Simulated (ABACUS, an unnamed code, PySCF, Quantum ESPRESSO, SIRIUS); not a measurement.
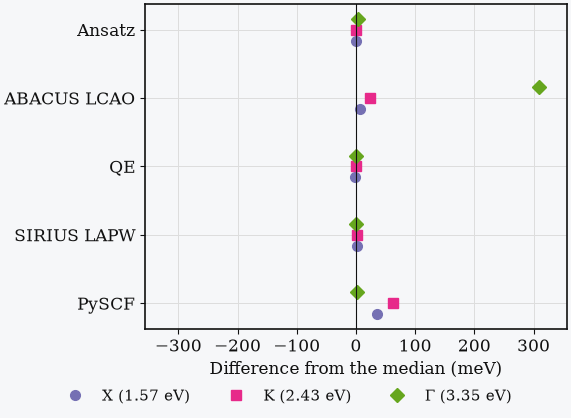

Lowest conduction level at each named k point, counted from the valence-band top at Γ, for zincblende AlP, space group F-43m (No. 216), 2 atoms in the primitive cell; cubic a = 5.451 Å. Five programs ran PBE (no spin polarisation, no spin-orbit coupling) on the same cell and 8×8×8 k mesh. The plot shows each result less the median of the plane-wave and all-electron runs, which the legend gives.

**What spread should one expect between these programs?**

The plane-wave and all-electron programs (unnamed code, SIRIUS LAPW and Quantum ESPRESSO) agree within 4 meV at these points. ABACUS LCAO departs by up to +310 meV (at Γ) and PySCF departs by up to +62 meV (at K).

| program | kind | valence electrons | X (eV) | K (eV) | Γ (eV) |
| --- | --- | --- | --- | --- | --- |
| PySCF | local basis | 8 | 1.607 | 2.495 | 3.347 |
| SIRIUS LAPW | all-electron | – | 1.574 | 2.435 | 3.346 |
| Quantum ESPRESSO | plane waves | 8 | 1.571 | 2.433 | 3.346 |
| ABACUS LCAO | local basis | 8 | 1.578 | 2.456 | 3.656 |
| unnamed code | plane waves | 8 | 1.572 | 2.433 | 3.350 |

Settings. DZVP-MOLOPT-SR/GTH-PBE (potentials made for PBE), 8×8×8 k mesh in the self-consistent step, Fermi-Dirac smearing of 0.05 eV (PySCF). all-electron FP-LAPW, Fermi-Dirac smearing of 0.05 eV (SIRIUS). SSSP 1.3 efficiency PBE, 748 eV cutoff, Fermi-Dirac smearing of 0.05 eV (Quantum ESPRESSO 7.5). PseudoDojo NC SR 0.4.1 PBE standard, DZP LCAO (the cutoffs set its grid) basis, Fermi-Dirac smearing of 0.05 eV (ABACUS). Unnamed-code PAW, 420 eV cutoff, Fermi-Dirac smearing of 0.05 eV (unnamed code).

LDA, GGA and most meta-GGA functionals understate gaps. ABACUS LCAO and PySCF: the basis of atomic orbitals isn't converged, which shifts gaps and empty levels. ABACUS LCAO: the atomic orbitals were generated for these runs and aren't a published set.

Wall times with 2 atoms in the input: PBE single point in the unnamed code, 1.1 s on one thread. The hosts were shared, and the unnamed code was a development build.
